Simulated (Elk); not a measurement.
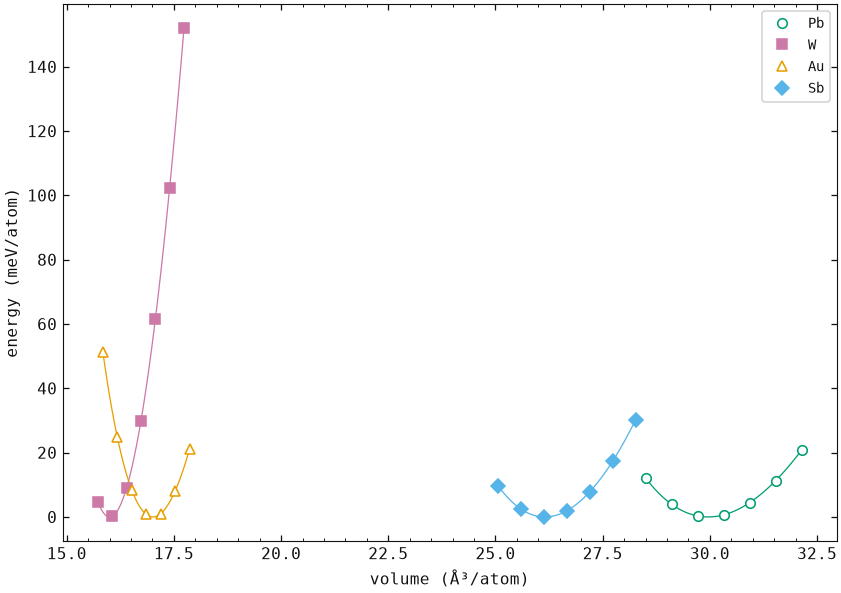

Plotted: energy against volume, with one curve for each element, for Au, Pb, Sb and W (all in space group Fm-3m (No. 225)).

Method: all-electron LAPW DFT, no spin polarisation; energies at scaled volumes of the given cell, shape and fractions fixed, counted from the fit's minimum, third-order Birch-Murnaghan fit (Elk 11.2.3 (patched build)). Level: PBEsol.

occupations Fermi–Dirac; smearing width 0.05 eV; potentials APW+lo converged.

Settings that differ: Pb: k mesh 9×9×9; W: k mesh 11×11×11; Au: k mesh 11×11×11; Sb: k mesh 10×10×10.

Order the curves by fitted equilibrium volume, smallest first.

W 16.001, Au 17.011, Sb 26.153, Pb 29.961 Å³/atom.

Order the curves by fitted bulk modulus, smallest first.

Pb 49.0, Sb 63.7, Au 175.7, W 312.0 GPa.

Note: spin-orbit coupling left out, heavy elements (Pb, Au).

The computed values:

Pb:
```
volume (Å³/atom)  energy (meV/atom)
           28.50              12.11
           29.11               3.95
           29.72               0.29
           30.32               0.67
           30.93               4.47
           31.54              11.27
           32.14              20.81
```

W:
```
volume (Å³/atom)  energy (meV/atom)
           15.73                  5
           16.06                  0
           16.40                  9
           16.73                 30
           17.07                 61
           17.40                102
           17.73                152
```

Au:
```
volume (Å³/atom)  energy (meV/atom)
           15.84              51.17
           16.18              24.73
           16.52               8.38
           16.85               0.78
           17.19               1.04
           17.53               8.11
           17.87              21.22
```

Sb:
```
volume (Å³/atom)  energy (meV/atom)
           25.07               9.59
           25.60               2.39
           26.13               0.00
           26.67               1.98
           27.20               7.82
           27.73              17.32
           28.27              30.15
```

Wall times: PBEsol equation of state (2 runs), 80 to 87 s each; PBEsol single point (2 runs), 53 s to 2.4 min each. They ran on 2 threads of AMD EPYC 9R45 (Zen 5) or Arm Neoverse V2. Launch command: `OMP_NUM_THREADS=2 elk`. The times give a sense of scale, and aren't a controlled comparison. The hosts were shared with other jobs.
